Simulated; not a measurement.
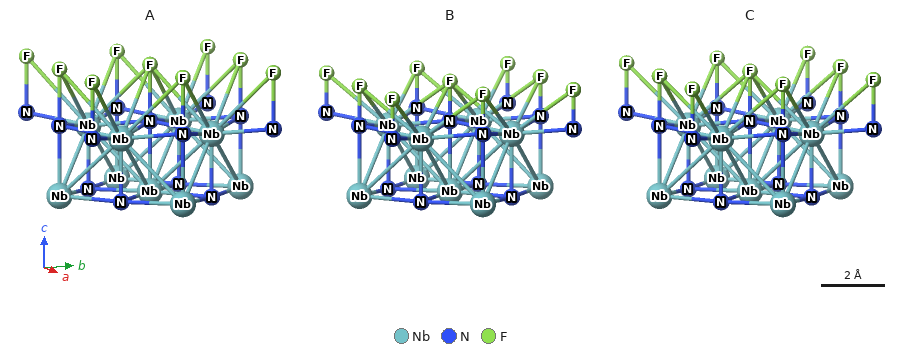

3 geometries from one constrained relaxation of a slab of composition Nb4N4F (cut from the Fm-3m phase), in shuffled order. A ball-and-stick model of the atoms within 5.0 Å of the atom that moves most (axes of the 2 × 3 repeat of the cell, outlined in the plane, without the vacuum), seen slightly off an axis.

Case: F over the place (0/3, 0/3) of the surface cell, its height relaxed. The slab is the (1 0 0) face of NbN with F on it. 8 atoms are held fixed.

Theory: DFT PBEsol, scalar-relativistic, plane waves, PAW. Set-up: plane-wave cutoff 420 eV; k-point mesh 9 × 9 × 1; occupations gaussian; smearing width 0.1 eV; no spin polarisation; dipole correction; atoms relaxed in a fixed cell; force threshold 0.02 eV/Å; at most 25 steps.

### Put them in the order of the run, from the start to the converged end.

B, C, A. They are steps 0, 2, 5, at +2.218 eV per cell of the calculation, +0.252 eV per cell of the calculation relative to the last. The F atom moves most: 0.55 Å along the normal (+c). N and Nb stay in place. The lattice vectors keep their values. Among the contacts that change: F–N 1.280 → 1.828 Å, F–Nb 2.694 → 3.046 Å. Over 4 accepted moves (5 points after the start) the energy falls by 2.218 eV per cell of the calculation. The largest force component left free by the constraints goes from 11 to 0.016 eV/Å. 1 step only repeated the SCF at the same geometry. Cost: 100 s on 2 threads of Arm Neoverse N1, on a shared host, peak memory 0.54 GiB.

Limits of the set-up: the cell has an odd number of electrons but was run without spin polarisation; the periodic images lie only 3.1 Å apart, so the values are limited by the cell's size.
